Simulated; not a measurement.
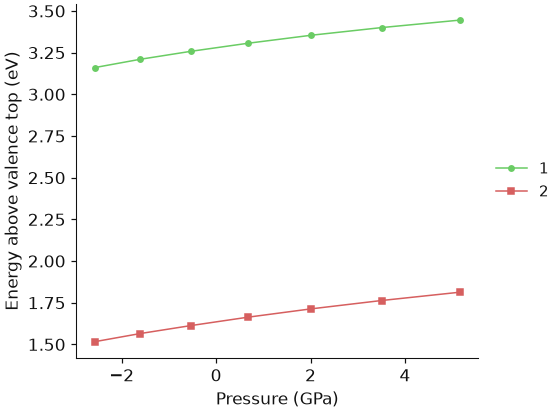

Lowest conduction level at each named k point, counted from the valence-band top at Γ. The curves are numbered.

System: wurtzite CdS, space group P6_3mc, 4 atoms in the cell. The cell is scaled at fixed shape and fractional positions. At 25.12 Å³/atom, a = 4.150 Å, c = 6.737 Å (hexagonal axes). Computed with an electronic-structure code: r2SCAN, all-electron LAPW, no spin polarisation, no spin-orbit coupling, 7×7×4 k mesh, Fermi-Dirac smearing of 0.05 eV.

> Which curve belongs to which k point: A and Γ?

1 is A; 2 is Γ. Γ rises by 0.29 eV and A rises by 0.28 eV.

> Which of these conduction levels is lowest, and does that change?

The lowest is the one at Γ, over the whole range, so among these points the gap stays direct.

LDA, GGA and most meta-GGA functionals understate gaps.

Run times: 7 timed runs behind this (inputs of 4 atoms) took 18 to 23 s of wall time each (median 21 s), on 2 threads of Arm Neoverse V2 or Intel Xeon at 2.6 GHz (Ice Lake). The hosts were shared, and the program was a development build.
